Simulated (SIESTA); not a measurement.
**A series of single points on GaP**

System: GaP (4 atoms in the cell).
Method: Kohn-Sham DFT of a periodic cell, PBEsol, PseudoDojo 0.4 standard, converted to PSML, no spin polarisation (SIESTA 5.4.2).

The 7 runs differ only in the geometry, by an even scaling of the cell at fixed fractional positions. The structure derives from a Materials Project entry.

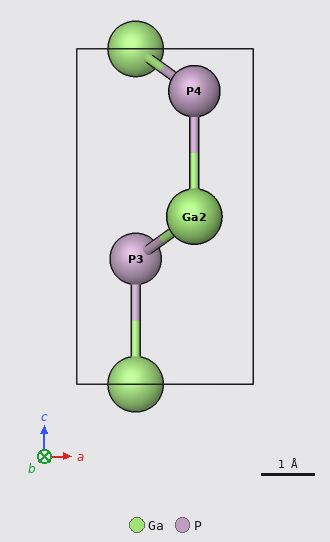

Figure 1. The structure of run 4 (ball-and-stick view of the cell of the calculation, along the b axis; atoms are numbered from 1 in the order of the input). An atom can appear more than once, as a periodic image.

### Input of run 4
```
SystemName                      GaP
SystemLabel                     GaP
NumberOfSpecies                 2
NumberOfAtoms                   4
%block ChemicalSpeciesLabel
  1  31 Ga
  2  15 P
%endblock ChemicalSpeciesLabel

LatticeConstant                 1.0 Ang
%block LatticeVectors
     3.8417188846     0.0000000000     0.0000000000
    -1.9208594423     3.3270261483     0.0000000000
     0.0000000000     0.0000000000     6.3329327300
%endblock LatticeVectors
AtomicCoordinatesFormat         Fractional
%block AtomicCoordinatesAndAtomicSpecies
     0.3333333333     0.6666666667     0.0000544900  1  Ga
     0.6666666667     0.3333333333     0.5000544900  1  Ga
     0.3333333333     0.6666666667     0.3739455100  2  P
     0.6666666667     0.3333333333     0.8739455100  2  P
%endblock AtomicCoordinatesAndAtomicSpecies

%block kgrid.MonkhorstPack
    8   0   0  0.0
    0   8   0  0.0
    0   0   4  0.0
%endblock kgrid.MonkhorstPack
XC.Functional                   GGA
XC.Authors                      PBEsol
PAO.BasisSize                   DZP
PAO.EnergyShift                 0.003 Ry
Mesh.Cutoff                     800 Ry
OccupationFunction              FD
ElectronicTemperature           0.05 eV
MaxSCFIterations                120
SCF.MustConverge                false
SCF.Mixer.Method                Pulay
SCF.Mixer.Weight                0.25
SCF.Mixer.History               8
SCF.DM.Tolerance                5.0e-05
SCF.H.Tolerance                 1.0e-03 eV
WriteForces                     true
Charge.Mulliken                 end
Charge.Hirshfeld                end
Charge.Voronoi                  end
SaveRho                         true
SaveElectrostaticPotential      true
%block PAO.Basis
  Ga 4
  n=4 0 2
    6.562 0.000
  n=4 1 2
    9.354 0.000
  n=3 2 2
    3.582 0.000
  n=4 2 1
    9.354
%endblock PAO.Basis
```

Command:
```bash
siesta < GaP.fdf > GaP.out 2>&1
```

Lattice vectors (Å) and fractional positions of run 4:
```
   3.841719    0.000000    0.000000
  -1.920859    3.327026    0.000000
   0.000000    0.000000    6.332933
Ga  0.333333  0.666667  0.000054
Ga  0.666667  0.333333  0.500054
P   0.333333  0.666667  0.373946
P   0.666667  0.333333  0.873946
```

Run 3 has the same physical settings and fractional positions; its lattice vectors (Å) are:
```
   3.815935    0.000000    0.000000
  -1.907967    3.304696    0.000000
   0.000000    0.000000    6.290429
```

### Results, with one run withheld

| run | volume per atom (Å³) | free energy per atom, from the lowest run given (meV) | pressure (GPa) | gap on the mesh (eV) |
| --- | --- | --- | --- | --- |
| 1 | 19.022 | 22.46 | 6.13 | 1.30 |
| 2 | 19.427 | 9.79 | 3.92 | 1.34 |
| 3 | 19.831 | ? | ? | ? |
| 4 | 20.236 | 0.00 | 0.14 | 1.28 |
| 5 | 20.641 | 1.78 | −1.47 | 1.23 |
| 6 | 21.046 | 7.39 | −2.92 | 1.18 |
| 7 | 21.450 | 16.45 | −4.22 | 1.13 |

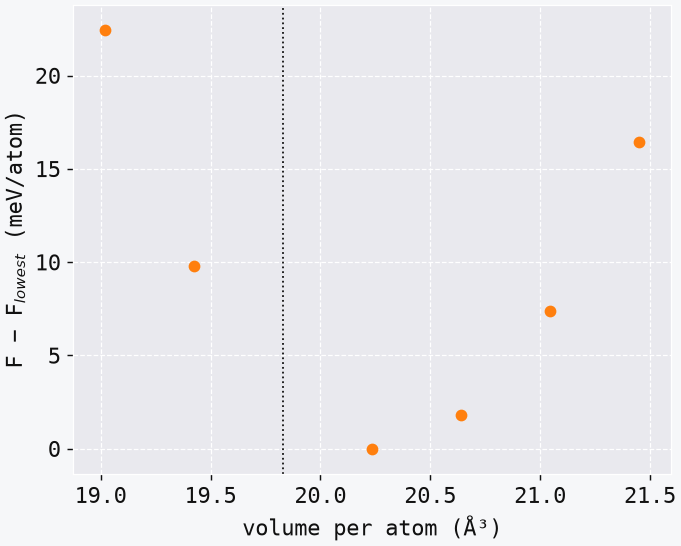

Figure 2. Free energy per atom of the runs given; the dotted line marks run 3.

What should run 3 give?

A cubic polynomial in V^(−2/3) (the Birch–Murnaghan form), fitted to the 6 runs given, misses them by at most 0.01 meV per atom. With x = V^(−2/3) − 0.13450 Å⁻², it reads F = −0.013964 − 56.838 x + 6.6234e+05 x² + 1.3132e+06 x³ (meV per atom). At run 3 it gives 2.51 meV per atom, and the run itself gives 2.51. The slope of the fit gives a pressure −dF/dV of 1.91 GPa there, and the run prints 1.90 GPa. The fit has its minimum at 20.263 Å³ per atom, where V d²F/dV² gives 84.3 GPa. Cell shape and fractional positions are held, so this is the stiffness under even scaling; the relaxed bulk modulus wasn't computed. The gap on the mesh lies between 1.13 eV (run 7) and 1.34 eV (run 2); run 3 has 1.33 eV. These are gaps of this functional on this mesh, which can miss the band edges; they aren't the measured gap.

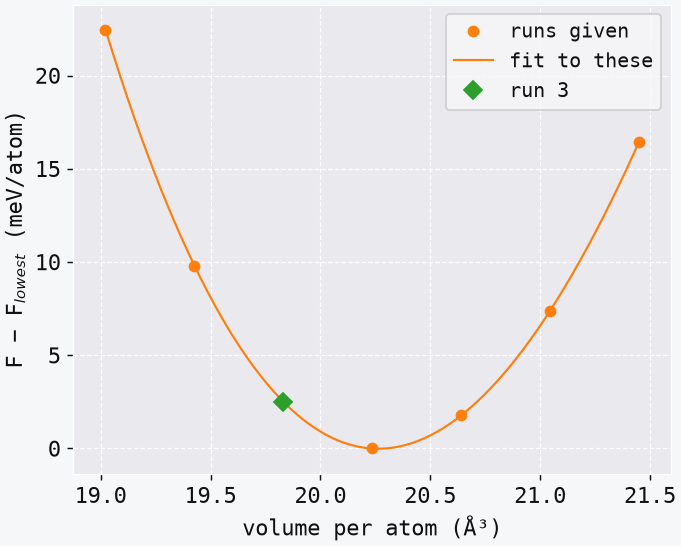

Figure 3. The fit and the withheld run.

### Some lines of the output (run 3)
```
[...]
reinit: System Name: GaP
reinit: System Label: GaP
outcell: Cell volume (Ang**3)        :     79.3255
stepf: Fermi-Dirac step function
siesta: Etot    =     -4531.921339
siesta: FreeEng =     -4531.921339
        iscf     Eharris(eV)        E_KS(eV)     FreeEng(eV)     dDmax    Ef(eV) dHmax(eV)
siesta: E_KS(eV) =            -4532.6082
siesta: E_KS - E_eggbox =     -4532.6082
siesta: Etot    =     -4532.608240
siesta: FreeEng =     -4532.608240
siesta:         Fermi =      -4.606947
siesta: Cell volume =         79.325487 Ang**3
    Orbital volume contribution        =           5.164508 eV
```

Notes: Points of doubt noted for this run: mulliken charges of long orbitals. With a small basis of atomic orbitals these values can differ much from converged plane-wave results.

Timing: 7 timed runs behind this (PBEsol single point; inputs of 4 atoms) took 2.3 to 2.5 min of wall time each (median 2.4 min), on one thread of Arm Neoverse V2. Launch command of the longest: `siesta GaP.fdf > GaP.out 2>&1`. The hosts were shared, so the times are rough.
